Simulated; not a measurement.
```yaml
crystal:
  lattice:
    - [3.79394, 0.00000, 0.00000]
    - [0.00000, 3.79394, 0.00000]
    - [0.00000, 0.00000, 6.81863]
  atoms:
    - { symbol: Gd, position: [0.50000, 0.00000, 0.22922] }
    - { symbol: Gd, position: [0.00000, 0.50000, 0.77078] }
    - { symbol: S, position: [0.50000, 0.00000, 0.64402] }
    - { symbol: S, position: [0.00000, 0.50000, 0.35598] }
    - { symbol: F, position: [0.00000, 0.00000, 0.00000] }
    - { symbol: F, position: [0.50000, 0.50000, 0.00000] }
```

Space group P4/nmm; Hubbard U of 3 eV on Gd f only; spin-polarised.

These are results of DFT PBEsol+U, scalar-relativistic, plane waves, PAW, not measurements.

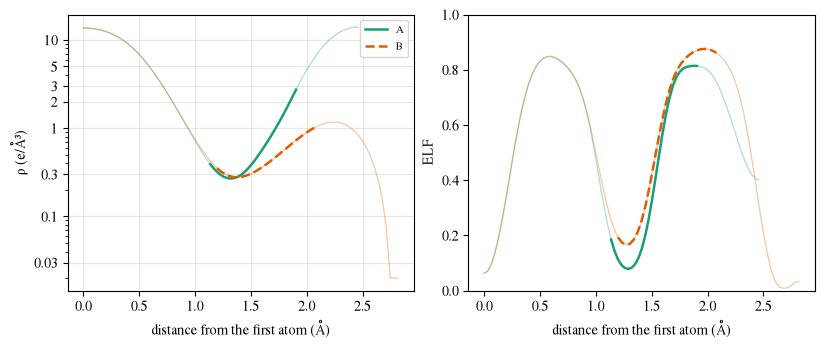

GdSF. Valence charge density (pseudo) and electron localisation function along straight lines between neighbouring atoms. Thin, pale parts lie inside the atomic spheres.

In a PAW calculation such maps are meaningful between the atoms, not at the nuclei.

**Which curve belongs to which contact (Gd–F and Gd–S)? The first atom named is at distance zero.**

Curve A: Gd–F (2.46 Å): ρ is about 0.3 e/Å³ halfway; the ELF is about 0.10 at the midpoint (no shared electron pair shows on this line). Curve B: Gd–S (2.82 Å): the density is about 0.28 e/Å³ at the midpoint; the ELF peaks at about 0.90 in the valence shell of S, 0.8 Å from its nucleus, and drops to about 0.15 between the two atoms (no localised pair shows between them).

The PBEsol+U cell relaxation behind this (6 atoms in its input) took 31 s of wall time on 8 threads of Arm Neoverse V1, with a peak memory of 0.78 GiB. The command was `dft run input.yaml --threads 8 --pin off --max-ram 14336MiB --backend cpu --events-out ev --progress --plain --runs-dir out`. The host was shared, so the time is rough. The program was a development build.
